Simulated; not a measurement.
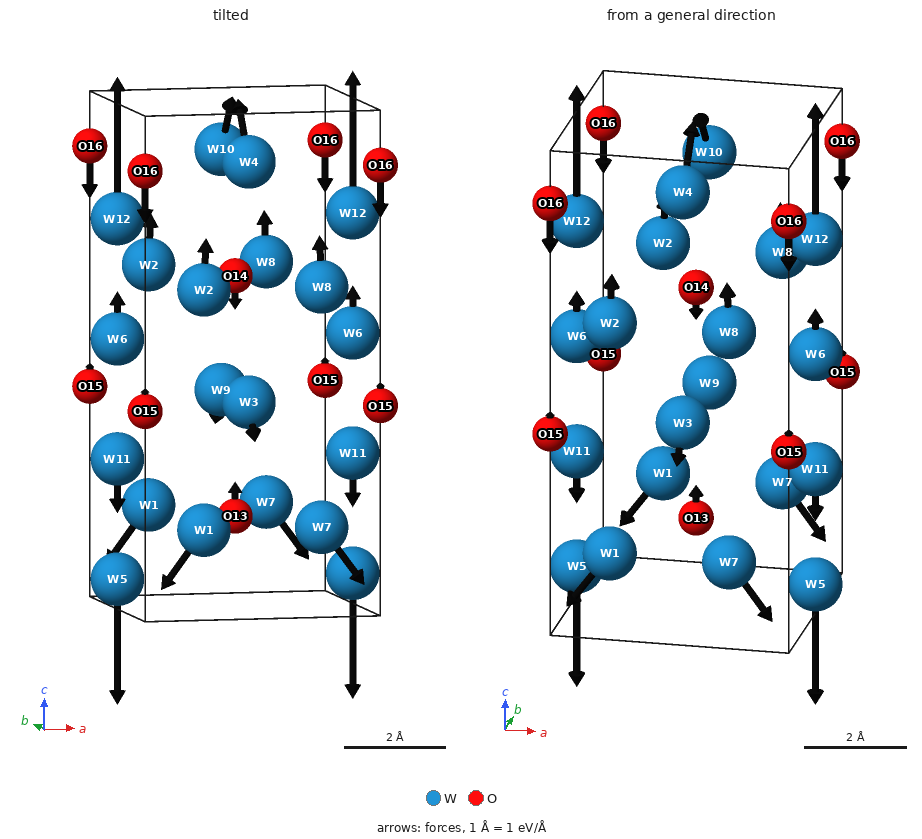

The image is a spheres-only drawing of a crystal, viewed slightly off an axis and from a general direction. Atoms at the boundary of the simulation cell (the box) are drawn once for each face, edge or corner they touch. The arrows are the computed forces on the atoms.

System: W₃O. Level of theory and settings: DFT PBEsol, scalar-relativistic, plane waves, PAW, E_cut = 420 eV, 8×8×4 k-mesh, Gaussian smearing of 0.15 eV, no spin polarisation.

Do the forces show a relaxed structure?

No. The atoms still feel forces of up to about 2.4 eV/Å, far above a usual threshold of 0.01 to 0.03 eV/Å.

The starting point was a structure listed in the Materials Project. The crystal was then opened or pressed together across a cut. It went into a calculation with the program.

Time and hardware: the PBEsol single point behind this (16 atoms in its input) took 66 s of wall time on 2 threads of AMD EPYC 7R43 (Zen 3), with a peak memory of 1.6 GiB. The host was shared with other jobs. The program was a development build.
